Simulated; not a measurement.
**Two runs on Y**

System: Y (3 atoms in the cell).
Method of the first run: DFT PBEsol, scalar-relativistic, plane waves, PAW, no spin polarisation.

The structure was made by swapping elements on the sites of another compound; it need not be a known phase. Text and figures count atoms from 1; the logs count them from 0 in places.

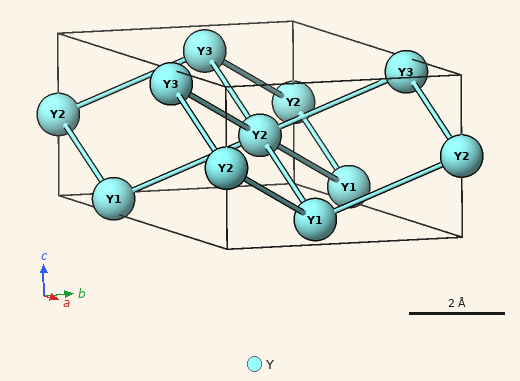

**Figure 1.** The input geometry (ball-and-stick view of the cell 2 times as large as that of the calculation, set on its symmetry axes, seen slightly off an axis; atoms are numbered from 1 in the order of the input).

**Input file, the first run**
```yaml
crystal:
  lattice:
    - [4.7818749917, -2.6822973211, -0.0471492308]
    - [4.7818749917, 2.6822973211, -0.0471492308]
    - [-0.0380403345, 0.0, 3.4570497578]
  atoms:
    - { symbol: "Y", position: [0.3256301279, 0.3256301279, 1.0884302604] }
    - { symbol: "Y", position: [0.0, 0.0, 0.5] }
    - { symbol: "Y", position: [0.6743698721, 0.6743698721, -0.0884302604] }
basis:
  ecutwfc: 420
kpoints:
  mp_grid: { grid: [10, 10, 12] }
hamiltonian:
  xc: pbesol
scf:
  occupations: { method: gaussian, width: 0.1 }
output:
  forces: true
  stress: true
  eigenvalues: true
```

Command:
```bash
dft run input.yaml --threads 1 --pin off --max-ram 1331MiB --backend cpu --events-out ev --progress --plain --runs-dir out
```

Hardware: 1 thread of an x86-64 CPU, shared host.

**Output, shortened to warnings, some set-up lines, iterations and results (the first run)**
```
Basis set: ecut = 420 eV, 1731 PW (Γ), exchange–correlation on 80×80×48 points (8 copies of the dense FFT grid, shifted against one another)
Symmetry: 4 space group operations
k-points: 337 of 1200
Initial density: superposition of atomic densities (neutral atoms: chi_scale 0, normalization atom), corrected by the library's trained network
[...]
SCF iter   1: F=—  HF=-11384.865729 eV  |F-HF|=—  |Δ(HF+E_count)|=         —  Δρ=3.28e-3  dr2=7.54e-3  ethr=1.77e-3  ⟨swp⟩=4.3  Hψ=28658  notcnv=0
SCF iter   2: F=—  HF=-11384.863557 eV  |F-HF|=—  |Δ(HF+E_count)|=   2.17e-3  Δρ=1.89e-3  dr2=2.40e-3  ethr=2.28e-5  ⟨swp⟩=2.4  Hψ=12877  notcnv=0
SCF iter   3: F=—  HF=-11384.863633 eV  |F-HF|=—  |Δ(HF+E_count)|=   7.65e-5  Δρ=3.72e-4  dr2=1.24e-4  ethr=7.29e-6  ⟨swp⟩=1.3  Hψ=7181  notcnv=0
SCF iter   4: F=—  HF=-11384.863630 eV  |F-HF|=—  |Δ(HF+E_count)|=   3.52e-6  Δρ=6.88e-5  dr2=3.71e-6  ethr=3.75e-7  ⟨swp⟩=2.1  Hψ=11704  notcnv=0
SCF iter   5: F=—  HF=-11384.863623 eV  |F-HF|=—  |Δ(HF+E_count)|=   7.26e-6  Δρ=1.78e-5  dr2=2.44e-7  ethr=1.12e-8  ⟨swp⟩=2.5  Hψ=11749  notcnv=0
SCF iter   6: F=-11384.863623 eV  HF=-11384.863623 eV  |F-HF|=2.85e-9  |Δ(HF+E_count)|=   3.50e-9  Δρ=3.54e-6  dr2=1.02e-8  ethr=3.03e-10  ⟨swp⟩=4.3  Hψ=22378  notcnv=0
SCF 1 converged in 6 iterations: F = -11384.863623 eV  dr2 = 1.02e-8
SCF converged after 6 iterations
Free energy (F): -11384.863623 eV
Harris-Foulkes:  -11384.863623 eV  (|F-HF|=2.85e-9)
Internal energy: -11384.832074 eV  (E = F + TS)
E sigma→0 (E₀):  -11384.847848 eV
Entropy (-TS):   -0.031549 eV (-10.516 meV/atom)
Fermi energy:    10.477970 eV
--- Per-component energies (eV) ---
  E_band       = -321.957891
  E_kinetic    = 919.183903
  E_local      = -1738.350159  (includes V_loc(G=0)·N_el)
  E_nonlocal   = 156.228868
  E_hartree    = 550.616529
  E_xc         = -516.075691
  E_vxc        = -595.794753  (∫ρ·V_xc dr)
  E_paw        = -8320.716981  (= ΣΔE_a)
  E_vpaw       = -164.456328  (= ΣTr[D̂ρ^β])
  E_aug_tail   = 0.000006  (compensation charges beyond the density's cutoff)
  E_ewald      = -2436.164867
  E_core_change = 0.446318  (= ΣΔE_core)
  E_smearing   = -0.031549  (= −TS)
  E_closure    = 0.000000  (closes the sum)
  Σ components = -11384.863623   (vs F -11384.863623, Δ=0.00e0)
--- Forces (eV/Å), atoms counted from 1 ---
  atom   1  Y      0.49647663    -0.00000000    -0.28463172
  atom   2  Y     -0.00000000     0.00000000    -0.00000000
  atom   3  Y     -0.49647663     0.00000000     0.28463172
  max |Σ_I F_I| component: 0.00e0 eV/Å
--- Stress (GPa, compression-positive) ---
        1.665267      -0.000000       0.589103
       -0.000000       3.876959       0.000000
        0.589103       0.000000       1.061446
  P = ⅓ Tr σ = 2.2012 GPa (22.012 kbar)
```

The second run used a changed input.

**The two runs side by side**

| quantity | the first run | the second run |
| --- | --- | --- |
| outcome | converged | converged |
| free energy per atom (eV) | −3794.9545 | −3794.9511 |
| energy per atom, smearing taken to zero (eV) | −3794.9493 | −3794.9450 |
| gap on the mesh (eV) | 0.00 | 0.00 |
| pressure (GPa) | 2.20 | 2.28 |
| largest force (eV/Å) | 0.572 | 0.551 |
| SCF iterations | 6 | 6 |
| irreducible k-points | 337 | 34 |
| plane waves at Γ | 1731 | 1731 |
| wall time (shared host) | 47 s | 5.5 s |

Which change of the input explains these differences?

The change (lines with − go, lines with + come):
```diff
-  mp_grid: { grid: [10, 10, 12] }
+  mp_grid: { grid: [4, 4, 6] }
```

The free energy of the second run is 3.4 meV per atom higher, which measures how much it depends on this numerical setting. The largest force goes from 0.572 to 0.551 eV/Å. The number of SCF iterations is the same. The irreducible k-points go from 337 to 34.

**Output, shortened to warnings, some set-up lines, iterations and results (the second run)**
```
Basis set: ecut = 420 eV, 1731 PW (Γ), exchange–correlation on 80×80×48 points (8 copies of the dense FFT grid, shifted against one another)
Symmetry: 4 space group operations
k-points: 34 of 96
Initial density: superposition of atomic densities (neutral atoms: chi_scale 0, normalization atom), corrected by the library's trained network
[...]
SCF iter   1: F=—  HF=-11384.856079 eV  |F-HF|=—  |Δ(HF+E_count)|=         —  Δρ=3.29e-3  dr2=1.00e-2  ethr=1.77e-3  ⟨swp⟩=4.3  Hψ=2900  notcnv=0
SCF iter   2: F=—  HF=-11384.853447 eV  |F-HF|=—  |Δ(HF+E_count)|=   2.63e-3  Δρ=1.85e-3  dr2=2.73e-3  ethr=3.03e-5  ⟨swp⟩=2.3  Hψ=1314  notcnv=0
SCF iter   3: F=—  HF=-11384.853420 eV  |F-HF|=—  |Δ(HF+E_count)|=   2.73e-5  Δρ=4.07e-4  dr2=1.44e-4  ethr=8.27e-6  ⟨swp⟩=1.4  Hψ=727  notcnv=0
SCF iter   4: F=—  HF=-11384.853419 eV  |F-HF|=—  |Δ(HF+E_count)|=   1.05e-6  Δρ=7.18e-5  dr2=4.55e-6  ethr=4.36e-7  ⟨swp⟩=2.2  Hψ=1170  notcnv=0
SCF iter   5: F=—  HF=-11384.853412 eV  |F-HF|=—  |Δ(HF+E_count)|=   6.55e-6  Δρ=1.91e-5  dr2=3.16e-7  ethr=1.38e-8  ⟨swp⟩=2.1  Hψ=853  notcnv=0
SCF iter   6: F=-11384.853412 eV  HF=-11384.853412 eV  |F-HF|=3.51e-9  |Δ(HF+E_count)|=   2.01e-8  Δρ=3.72e-6  dr2=1.18e-8  ethr=3.03e-10  ⟨swp⟩=4.4  Hψ=2292  notcnv=0
SCF 1 converged in 6 iterations: F = -11384.853412 eV  dr2 = 1.18e-8
SCF converged after 6 iterations
Free energy (F): -11384.853412 eV
Harris-Foulkes:  -11384.853412 eV  (|F-HF|=3.51e-9)
Internal energy: -11384.816629 eV  (E = F + TS)
E sigma→0 (E₀):  -11384.835021 eV
Entropy (-TS):   -0.036783 eV (-12.261 meV/atom)
Fermi energy:    10.500046 eV
--- Per-component energies (eV) ---
  E_band       = -321.905861
  E_kinetic    = 919.246828
  E_local      = -1738.411318  (includes V_loc(G=0)·N_el)
  E_nonlocal   = 156.214374
  E_hartree    = 550.654203
  E_xc         = -516.083102
  E_vxc        = -595.803778  (∫ρ·V_xc dr)
  E_paw        = -8320.719071  (= ΣΔE_a)
  E_vpaw       = -164.457717  (= ΣTr[D̂ρ^β])
  E_aug_tail   = 0.000006  (compensation charges beyond the density's cutoff)
  E_ewald      = -2436.164867
  E_core_change = 0.446318  (= ΣΔE_core)
  E_smearing   = -0.036783  (= −TS)
  E_closure    = -0.000000  (closes the sum)
  Σ components = -11384.853412   (vs F -11384.853412, Δ=0.00e0)
--- Forces (eV/Å), atoms counted from 1 ---
  atom   1  Y      0.48326619    -0.00000000    -0.26527451
  atom   2  Y     -0.00000000     0.00000000    -0.00000000
  atom   3  Y     -0.48326619     0.00000000     0.26527451
  max |Σ_I F_I| component: 5.55e-17 eV/Å
--- Stress (GPa, compression-positive) ---
        2.001506      -0.000000       0.735754
       -0.000000       4.002200       0.000000
        0.735754       0.000000       0.849172
  P = ⅓ Tr σ = 2.2843 GPa (22.843 kbar)
```
